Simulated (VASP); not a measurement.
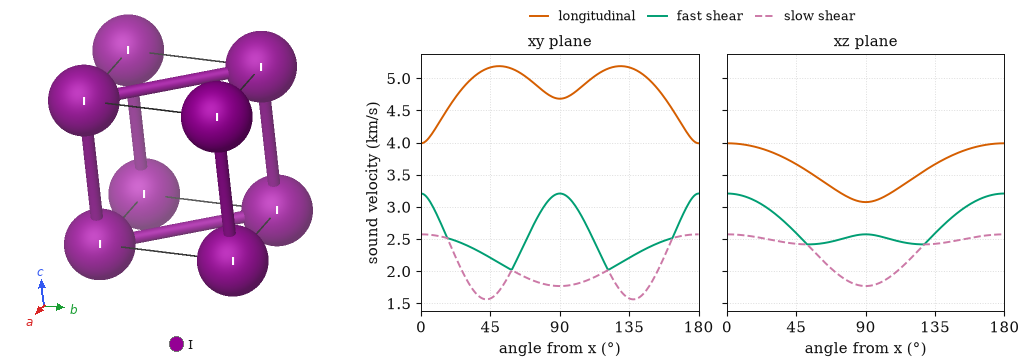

Plotted: sound velocities against the direction of travel in the xy and xz planes, from the elastic constants and the density for I, space group Fmmm (No. 69). The cell is drawn beside the plot.

Structure:
```xyz
1
Lattice="0.0000 2.2036 2.9404 2.0359 0.0000 2.9404 2.0359 2.2036 0.0000" Properties=species:S:1:pos:R:3 pbc="T T T"
I     2.0359    0.0000    2.9404
```

Computed with VASP 6.6.1: plane-wave DFT, no spin polarisation; elastic constants in Voigt order on the axes of the given cell. Level: RPBE with D3(BJ).

- k mesh: 7×7×7
- occupations: Gaussian
- smearing width: 0.1 eV
- potentials: VASP PAW PBE potentials, recommended
- wave cutoff: 600 eV
- read at: relaxed cell

The cell shown is the relaxed one, at which the result was read.

How fast does sound travel along the Cartesian axes?

Answer. Along x the longitudinal wave runs at 3.99 km/s and the transverse ones at 3.21 and 2.57 km/s; along y the longitudinal wave runs at 4.68 km/s and the transverse ones at 3.21 and 1.77 km/s; along z the longitudinal wave runs at 3.07 km/s and the transverse ones at 2.57 and 1.77 km/s; along x + y they run at 5.17, 2.21 and 1.58 km/s (density 7.99 g/cm³).

Caveats: the volume moved by over fifteen percent.

Cost: the RPBE+D3(BJ) elastic-constant run behind this took 14 min of wall time on one MPI rank of Intel Xeon Platinum 8259CL (Skylake/Cascade Lake). The command was `mpirun -np 1 vasp_std > vasp.out`. The host was shared, so the time is rough.
